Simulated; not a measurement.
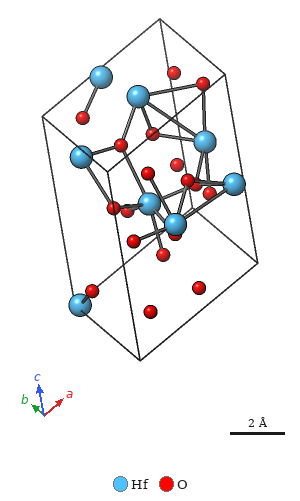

Starting frame of a dynamics run of a 24-atom cell of HfO$_{2}$. It starts from the last geometry of an earlier run, with fresh velocities. Style: ball-and-stick. Shown: the reduced simulation cell, slightly off an axis. Bonds to atoms that aren't drawn are left out. Lengths and directions refer to the drawn axes.

The calculation used DFT PBE, scalar-relativistic, plane waves, PAW.

Input
```yaml
crystal:
  lattice:
    - [-5.1811937792, 5.1811937792, 0.0]
    - [-5.1811937792, 0.0, 5.1811937792]
    - [0.0, 5.1811937792, 5.1811937792]
  atoms:
    - { symbol: Hf, position: [0.9409543528, 1.0359678878, 0.4379583021] }
    - { symbol: Hf, position: [0.4588496142, 1.0506760879, 0.4698955468] }
    - { symbol: Hf, position: [0.9549171938, 0.4611918299, 0.5296810896] }
    - { symbol: Hf, position: [1.0166777284, 0.9458627, 0.0079278683] }
    - { symbol: Hf, position: [0.5043969983, 0.5658675016, 0.4033635822] }
    - { symbol: Hf, position: [0.4788250009, 0.9754349816, -0.0329419447] }
    - { symbol: Hf, position: [1.0467106093, 0.5353833254, -0.1028525491] }
    - { symbol: Hf, position: [0.5210270901, 0.47197141, -0.0090797769] }
    - { symbol: O, position: [0.9020011133, 0.9056930895, 0.3044557798] }
    - { symbol: O, position: [0.4587759611, 0.8692991825, 0.3011532676] }
    - { symbol: O, position: [0.7958553499, 0.3762577717, 0.4118266583] }
    - { symbol: O, position: [0.9800078286, 0.8651311889, 0.7629880869] }
    - { symbol: O, position: [0.5512144315, 0.3079778532, 0.2954046774] }
    - { symbol: O, position: [0.2989260919, 0.999368391, 0.8369502637] }
    - { symbol: O, position: [0.9419917446, 0.2835553763, 0.8968101396] }
    - { symbol: O, position: [0.3525384199, 0.5279715687, 0.8029559304] }
    - { symbol: O, position: [0.5815907217, 0.6609901831, 0.0662840506] }
    - { symbol: O, position: [-0.0015248071, 0.6414791311, 0.1809707847] }
    - { symbol: O, position: [0.61245047, 0.194486425, 0.0120511302] }
    - { symbol: O, position: [0.657194856, 0.6570935073, 0.6678590432] }
    - { symbol: O, position: [0.1777566832, 0.0898390683, 0.1410266162] }
    - { symbol: O, position: [0.2018516236, 0.4898847346, 0.5596209646] }
    - { symbol: O, position: [0.6036274678, 0.0430700138, 0.6298715794] }
    - { symbol: O, position: [0.1537858399, 0.1170039665, 0.5180715796] }
basis:
  ecutwfc: 420
kpoints:
  mp_grid: { grid: [2, 2, 2], shift: [0.5, 0.5, 0.5] }
hamiltonian:
  xc: pbe
scf:
  occupations: { method: fermi_dirac, width: 0.0431 }
  lower_state_search: "off"
  convergence: { dr2_threshold: 1.0e-07 }
output:
  forces: true
  stress: true
md:
  timestep: 2.0
  n_steps: 72
  ensemble: nvt_langevin
  temperature: 500.0
  initial_velocities: maxwell_boltzmann
  seed: 41375
  friction: 0.02
```

Run as
```bash
dft run input.yaml --threads 4 --pin off --max-ram 9216MiB --backend cpu --events-out ev --progress --plain --runs-dir out
```

Question: What does the trajectory do?

Answer: The mean temperature in the second half is 910 K (standard deviation 104 K). That is above the set 500 K, because the structure releases potential energy faster than the thermostat removes it. The potential energy is still drifting at the end, so the run hasn't reached equilibrium. The potential energy in the second half lies on average 499 meV per atom below the first frame. The first frame is far from relaxed (force components up to 9.2 eV/Å), so much of the motion is the structure settling. The mean pressure there is 0.5 GPa. In the second half of the run the atoms are, in the root-mean-square, this far from where they began (common drift taken out): O 0.62 Å, Hf 0.35 Å. The run lasts only 144 fs, too short to tell vibration from diffusion.

Along the run (each row but the first and the last is the mean over the interval that it begins):

```csv
time (fs),potential energy (meV/atom),T (K),p (GPa)
0.0,0.0,479,26.4
14.0,-267.5,1732,17.4
28.0,-360.8,1836,12.0
42.0,-454.9,1861,5.4
56.0,-454.3,1262,2.8
70.0,-455.1,1082,2.5
84.0,-478.8,984,1.7
98.0,-486.2,819,0.8
112.0,-514.4,853,-0.5
126.0,-538.7,909,-1.2
140.0,-542.0,777,-0.9
```

The paths of the atoms:

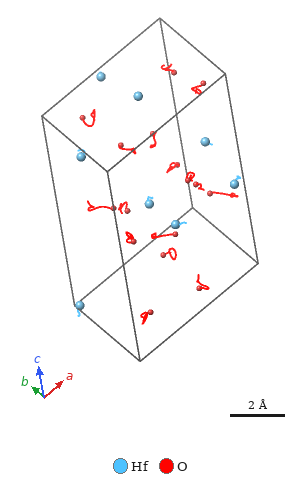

Cost: 9.1 min on 4 threads of Arm Neoverse V1, on a shared host, peak memory 1.3 GiB.
